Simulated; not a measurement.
```
Ta N
1.0
     3.07862    0.00000    0.00000
    -1.53931    2.66616    0.00000
     0.00000    0.00000    4.82326
Ta N
2 1
Direct
  0.66667 0.33333 0.74626
  0.33333 0.66667 0.25374
  0.00000 0.00000 0.00000
```

Space group P-3m1; a cell that goes back to a database of computed crystals (as listed there, or changed since), not necessarily the ambient phase; computed without spin polarisation.

Theory: DFT PBEsol, scalar-relativistic, plane waves, PAW.

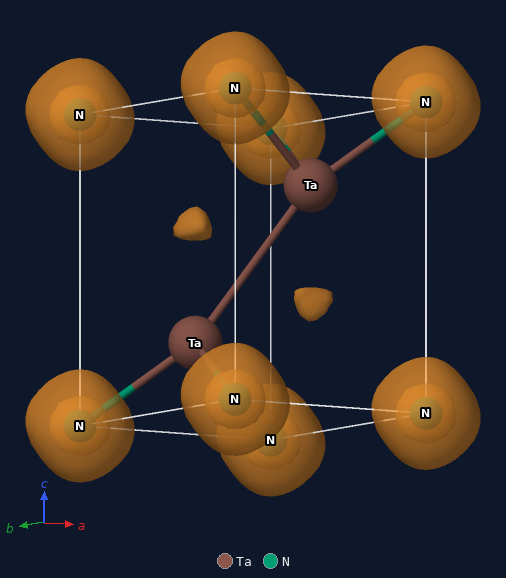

Ta2N. Isosurface of the electron localisation function at 0.7 (orange), seen at an oblique angle. Only the valence region is drawn (cores and ρ < 0.01 e/Å³ removed). Sticks mark near contacts.

Core electrons are frozen (PAW), and the valence fields are smoothed inside the atomic spheres.

Question: Identify the bonds, lone pairs and shells in this picture.

Answer: The surface consists of one region wrapped around N (its valence shell) and two pockets between the atoms, centred on no nucleus (multi-centre or interstitial), counted in one cell of 3 atoms. Any copies at cell faces, edges or corners count once. Along the contacts the grid gives the following. Ta–N (2.16 Å): the ELF peaks at about 0.80 in the valence shell of N, 0.6 Å from its nucleus, and drops to about 0.20 between the two atoms; no shared electron pair shows on this line. Ta–Ta (2.97 Å): the ELF is about 0.35 at the midpoint.

Question: Does the calculation give a band gap?

Answer: It has no gap at the Fermi level in this calculation; for some compounds with open d or f shells that is a failure of the functional, or of the magnetic order tried, and not a property.

Run time: a run of the PBEsol cell relaxation behind this (3 atoms in its input) took 3.2 min on one thread of Intel Xeon at 2.5 GHz (Skylake/Cascade Lake), with a peak memory of 0.53 GiB. Launch command: `dft run input.yaml --threads 1 --pin off --max-ram 2560MiB --backend cpu --events-out ev --progress --plain --runs-dir out`. The host was shared with other jobs. The program was a development build.
